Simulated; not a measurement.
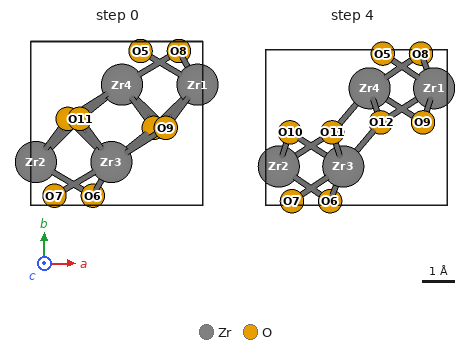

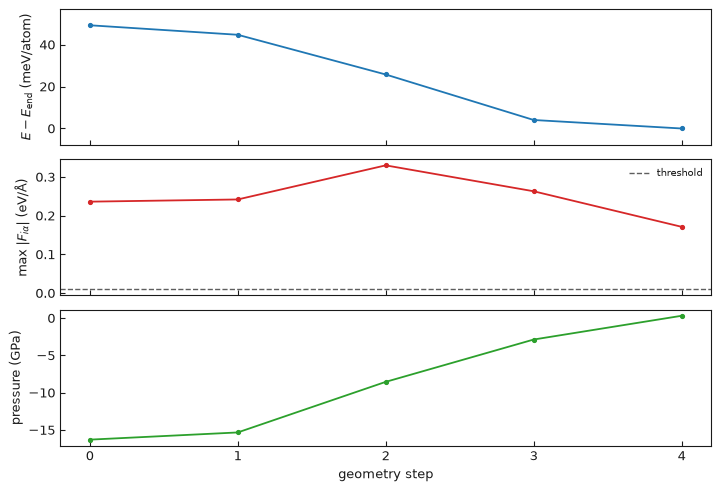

First and last geometry of a relaxation of a crystal of ZrO$_{2}$ (set up in Pca2_1), with the history of the run. Style: ball-and-stick. Shown: the cell of the calculation, along the c axis.

Case: volume × 1.10, shape and atoms relaxed.

All numbers below come from DFT PBE, scalar-relativistic, plane waves, PAW.

Input file:
```yaml
crystal:
  lattice:
    - [5.5198868732, 0.0, 0.0]
    - [0.0, 5.2476155509, 0.0]
    - [0.0, 0.0, 5.2850566093]
  atoms:
    - { symbol: Zr, position: [0.9693855618, 0.7363584895, 0.7455696035] }
    - { symbol: Zr, position: [0.0306144382, 0.2636415105, 0.2455696035] }
    - { symbol: Zr, position: [0.4693855618, 0.2636415105, 0.7455696035] }
    - { symbol: Zr, position: [0.5306144382, 0.7363584895, 0.2455696035] }
    - { symbol: O, position: [0.6386531481, 0.9420866419, 0.9007387237] }
    - { symbol: O, position: [0.3613468519, 0.0579133581, 0.4007387237] }
    - { symbol: O, position: [0.1386531481, 0.0579133581, 0.9007387237] }
    - { symbol: O, position: [0.8613468519, 0.9420866419, 0.4007387237] }
    - { symbol: O, position: [0.784830999, 0.4724002261, -0.0023083272] }
    - { symbol: O, position: [0.215169001, 0.5275997739, 0.4976916728] }
    - { symbol: O, position: [0.284830999, 0.5275997739, -0.0023083272] }
    - { symbol: O, position: [0.715169001, 0.4724002261, 0.4976916728] }
basis:
  ecutwfc: 420
kpoints:
  mp_grid: { grid: [4, 6, 6] }
hamiltonian:
  xc: pbe
scf:
  occupations: { method: gaussian, width: 0.02 }
output:
  forces: true
  stress: true
  eigenvalues: true
relax:
  adjacent_minimum: "off"
  f_tol: 0.01
  max_steps: 30
  cell: { stress_tol: 0.1, fix: [volume] }
```

Command:
```bash
dft run input.yaml --threads 2 --pin off --max-ram 5120MiB --backend cpu --events-out ev --progress --plain --runs-dir out
```

**What do the curves and the structures tell?**

The run was cut off at its time limit before it had confirmed the relaxation, so the last structure need not be the relaxed one. The energy falls by 49.2 meV per atom in 4 geometry steps. The largest force component goes from 0.24 to 0.17 eV/Å. Pressure: −16.29 GPa at the start and 0.31 GPa at the end. The largest moves relative to the cell, 0.62 Å, are those of O9, O10, O11 and O12. O9 goes along [3 2 2]. By element the largest moves are O 0.62 Å, Zr 0.31 Å. The drawn cell changes at constant volume: a 5.520 → 5.824 Å (+5.5 %), b 5.248 → 4.987 Å (−5.0 %), c 5.285 → 5.271 Å (−0.3 %). Among the contacts that change: Zr1–O11 2.451 → 3.417 Å, Zr1–Zr4 3.585 → 3.350 Å, Zr1–O12 2.367 → 2.207 Å, Zr1–O10 2.181 → 2.045 Å. Bonds break, among them: Zr1–O11 (2.45 → 3.42 Å), Zr2–O12 (2.45 → 3.42 Å), Zr3–O9 (2.45 → 3.42 Å), Zr4–O10 (2.45 → 3.42 Å). Bond angles that change, for instance: O5–Zr4–O12 133.9° → 158.7°, O6–Zr4–O12 118.8° → 94.5°, Zr1–O12–Zr3 109.3° → 129.3°. The space group stays Pca2_1 (No. 29).

| step | E − E(0), meV/atom | largest force component, eV/Å | pressure, GPa |
| --- | --- | --- | --- |
| 0 | 0.00 | 0.2361 | -16.29 |
| 1 | -4.53 | 0.2418 | -15.33 |
| 2 | -23.48 | 0.3299 | -8.55 |
| 3 | -45.18 | 0.2629 | -2.88 |
| 4 | -49.23 | 0.1712 | 0.31 |

Cost: the PBE fixed-volume relaxation behind this (12 atoms in its input) was stopped at its time limit after 2.3 min of wall time on 2 threads of Intel Xeon Platinum 8259CL (Skylake/Cascade Lake), with a peak memory of 0.68 GiB. The host was shared, and the program was a development build.
